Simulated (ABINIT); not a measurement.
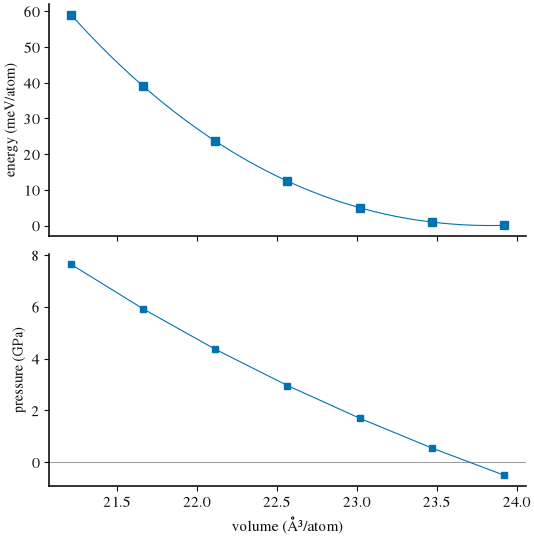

The picture above shows the energy and pressure against volume for GeSe, space group Pnma (No. 62).

Cell as given: a = 10.790 Å, b = 3.820 Å, c = 4.380 Å, α = 90.00°, β = 90.00°, γ = 90.00°; 8 atoms.

Method: plane-wave DFT, no spin polarisation; energies at scaled volumes of the given cell, shape and fractions fixed, counted from the fit's minimum, third-order Birch-Murnaghan fit (ABINIT 10.8.3). Level: PBE.

- k mesh: 3×7×6
- occupations: Fermi–Dirac
- smearing width: 0.05 eV
- potentials: JTH PAW PBE v2.0
- wave cutoff: 598.7 eV
- program settings: ecut fine grid 1197.3 eV

Give the values behind the plot as a table.

```tsv
volume (Å³/atom)	energy (meV/atom)	pressure (GPa)
21.21	59.07	7.64
21.66	39.05	5.92
22.12	23.67	4.36
22.57	12.43	2.96
23.02	4.99	1.70
23.47	0.97	0.55
23.92	0.05	-0.50
```

Keep in mind: the fit and the printed pressures may not fully agree, or the minimum may lie near the end of the range; pressures at fixed basis lie under the slope of the energies; the atomic fractions, and in a volume scan the shape, are frozen while scaling, which makes layered, chain and framework solids too stiff.

Run time: a run of the PBE equation of state behind this (8 atoms in its input) took 17 min of wall time on 4 MPI ranks of Arm Neoverse V1. The command was `mpirun --bind-to none -np 4 abinit run.abi > log 2>&1`. The host was shared, so the time is rough.
